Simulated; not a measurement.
System: ZrSeS (space group P3m1).

How it was computed, with an electronic-structure code: plane-wave DFT, no spin polarisation; energies at scaled volumes of the given cell, shape and fractions fixed, counted from the fit's minimum, third-order Birch-Murnaghan fit. All runs: no spin polarisation.

k mesh 8×8×5; occupations Fermi–Dirac; smearing width 0.05 eV; potentials built-in PAW.

Settings that differ: PBEsol: density cutoff 1680 eV, wave cutoff 420 eV; LDA: density cutoff 1680 eV, wave cutoff 420 eV; r2SCAN: density cutoff 2000 eV, wave cutoff 500 eV.

What does the calculation give for the pressure against volume, with one curve for each functional? The cases: PBEsol; LDA; r2SCAN.

The fitted equilibrium volumes, smallest first, are LDA 23.989, PBEsol 24.558, r2SCAN 25.300 Å³/atom. The fitted bulk moduli, smallest first, are r2SCAN 85.9, PBEsol 86.2, LDA 91.4 GPa. For PBEsol, the pressure falls from 2.91 GPa at volume 23.79 Å³/atom to −6.36 GPa at 26.83 Å³/atom, and changes sign near 24.57 Å³/atom. For LDA, the pressure falls from 0.76 GPa at volume 23.79 Å³/atom to −8.12 GPa at 26.83 Å³/atom, and changes sign near 23.99 Å³/atom. For r2SCAN, the pressure falls from 5.98 GPa at volume 23.79 Å³/atom to −4.47 GPa at 26.83 Å³/atom, and changes sign near 25.30 Å³/atom.

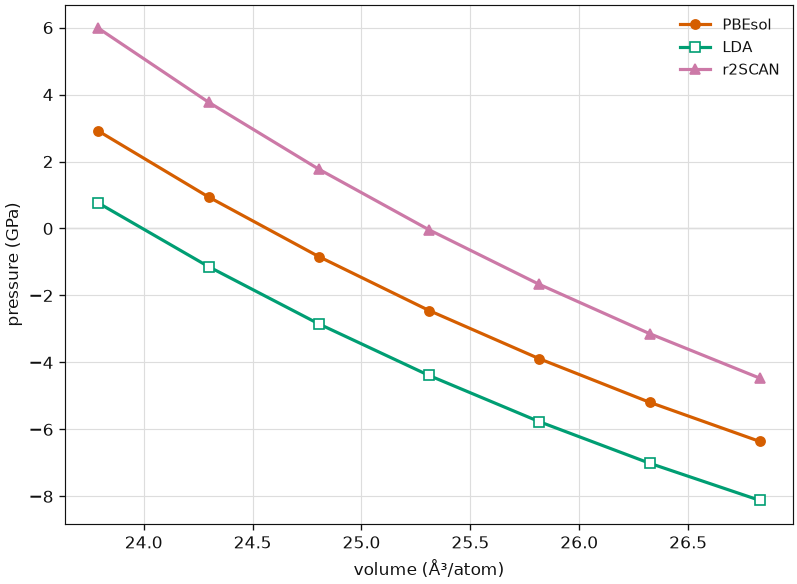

Limits of the calculation: the atomic fractions, and in a volume scan the shape, are frozen while scaling, which makes layered, chain and framework solids too stiff.

Wall time of the runs with 3 atoms in the input: LDA single point (7 runs), 3.2 to 5.1 s each; PBEsol single point (7 runs), 3.4 to 5.7 s each; r2SCAN single point (7 runs), 7.3 to 9.9 s each; LDA equation of state, 27 s; PBEsol equation of state, 30 s; r2SCAN equation of state, 57 s. They ran on one thread of Intel Xeon at 2.3 GHz. This isn't a like-for-like benchmark. The hosts were shared with other jobs. The program was a development build.
